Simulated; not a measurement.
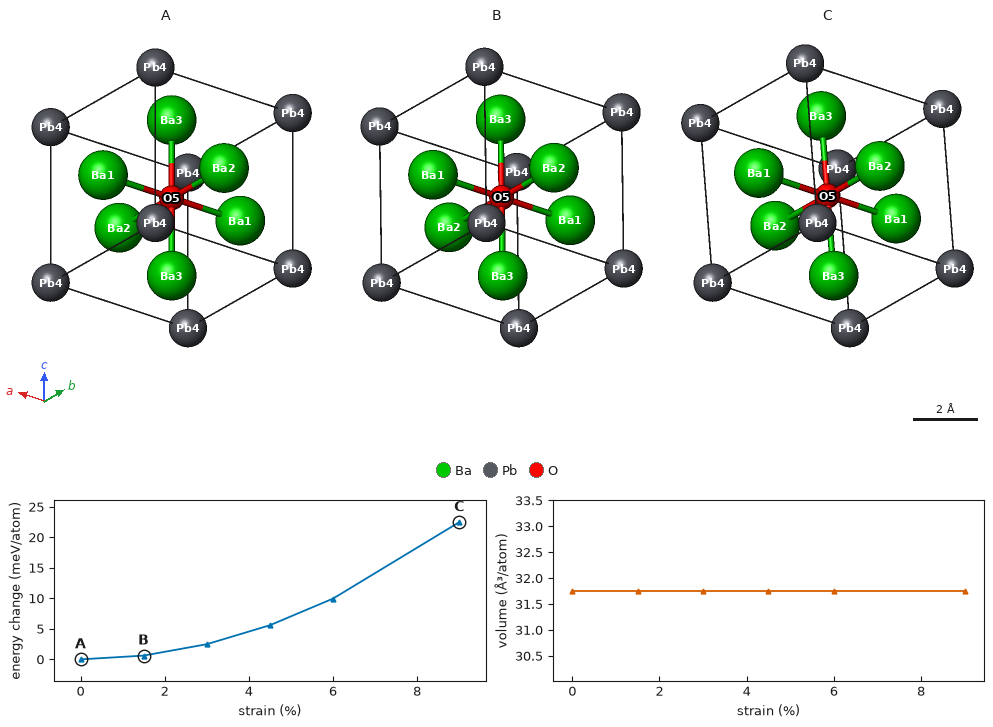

Members of a series of calculations on a crystal of Ba₃PbO (set up in Pm-3m), marked on the first curve. The picture is a ball-and-stick view of the cell of the calculation, seen from a free direction.

Method: DFT PBEsol, scalar-relativistic, plane waves, PAW. Set-up: plane-wave cutoff 420 eV; k-point mesh 8 × 8 × 8; occupations gaussian; smearing width 0.1 eV; no spin polarisation.

Which kind of strain is it, and how does the structure respond?

Answer. Shear of c along a, cell held, atoms relaxed. A (strain 0.0 %): energy change 0.0 meV/atom, volume 31.76 Å³ per atom. B (strain 1.5 %): energy change 0.6 meV/atom, volume 31.76 Å³ per atom. C (strain 9.0 %): energy change 22.5 meV/atom, volume 31.76 Å³ per atom. The rest compares A with C. The drawn cell changes at constant volume: a = b unchanged at 5.415 Å, c 5.415 → 5.437 Å (+0.4 %), β 90.0° → 84.9°. Among the bonded contacts that change: Ba–O 2.708 → 2.708 to 2.718 Å.

Run times: 6 of the runs behind this (PBEsol single point; inputs of 5 atoms) took 6 to 32 s of wall time each (median 27 s), on one thread of Intel Xeon 6975P-C (Granite Rapids). The hosts were shared, so the times are rough. The program was a development build.
